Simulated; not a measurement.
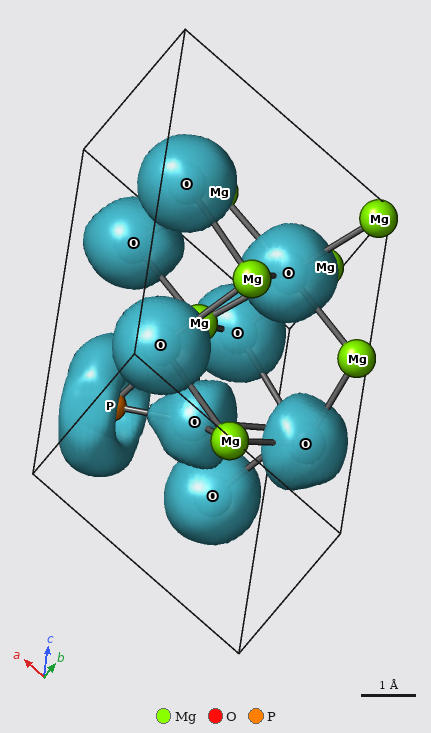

The picture shows: Mg$_{8}$PO$_{8}$ (cell with a defect). Isosurface of the electron localisation function at 0.7 (cyan), seen at an oblique angle. Core shells and regions of very low density are left out. Sticks mark near contacts.

The SCF solution may not be the lowest one; PAW files of the earlier set (soft_1); spin-polarised.

These are results of an electronic-structure code, DFT PBE-D3(BJ), scalar-relativistic, plane waves, PAW, not measurements.

```cif
data_structure
_symmetry_space_group_name_H-M 'P 1'
_symmetry_Int_Tables_number 1
_cell_length_a 6.1609
_cell_length_b 6.1609
_cell_length_c 6.1609
_cell_angle_alpha 60.000
_cell_angle_beta 60.000
_cell_angle_gamma 60.000
_cell_volume 165.35
loop_
_atom_site_label
_atom_site_type_symbol
_atom_site_fract_x
_atom_site_fract_y
_atom_site_fract_z
_atom_site_occupancy
Mg1 Mg 0.03911 0.97629 0.95817 1
O1 O 0.29689 0.22402 0.23863 1
Mg2 Mg 0.03909 0.97627 0.52670 1
O2 O 0.29689 0.22402 0.74069 1
Mg3 Mg 0.06292 0.48383 0.97678 1
O3 O 0.15766 0.85736 0.24262 1
Mg4 Mg 0.08044 0.50265 0.45859 1
O4 O 0.29500 0.72038 0.74243 1
Mg5 Mg 0.51225 0.93606 0.02598 1
O5 O 0.51806 0.49494 0.24364 1
Mg6 Mg 0.53125 0.95309 0.50794 1
O6 O 0.79987 0.21512 0.74263 1
Mg7 Mg 0.55538 0.46079 0.94463 1
O7 O 0.79066 0.71839 0.24644 1
Mg8 Mg 0.55538 0.46077 0.53948 1
O8 O 0.79061 0.71841 0.74484 1
P1 P 0.79352 0.22226 0.24224 1
```

**Where are the electrons localised?**

At this value the surface marks out one region on O in which the atom's valence shell and bonds are merged, seven regions wrapped around O (the valence shell of each) and one region wrapped around P (its valence shell), counted in one cell of 17 atoms. Regions shared between cells count once.

Values along the shortest contacts:
P–O (1.69 Å): the ELF peaks at about 0.80 between the atoms. Mg–O (1.85 Å): the ELF peaks at about 0.85 in the valence shell of O, 0.6 Å from its nucleus, and is about 0.35 at the midpoint (a closed-shell, largely ionic contact).

The PBE-D3(BJ) relaxation behind this (17 atoms in its input) needed 7.6 min (wall time) on 4 threads of Arm Neoverse V1, with a peak memory of 1.4 GiB. Launch command: `dft run input.yaml --threads 4 --pin off --max-ram 10240MiB --backend cpu --events-out ev --progress --plain --runs-dir out`. The host was shared, so the time is rough. The program was a development build.
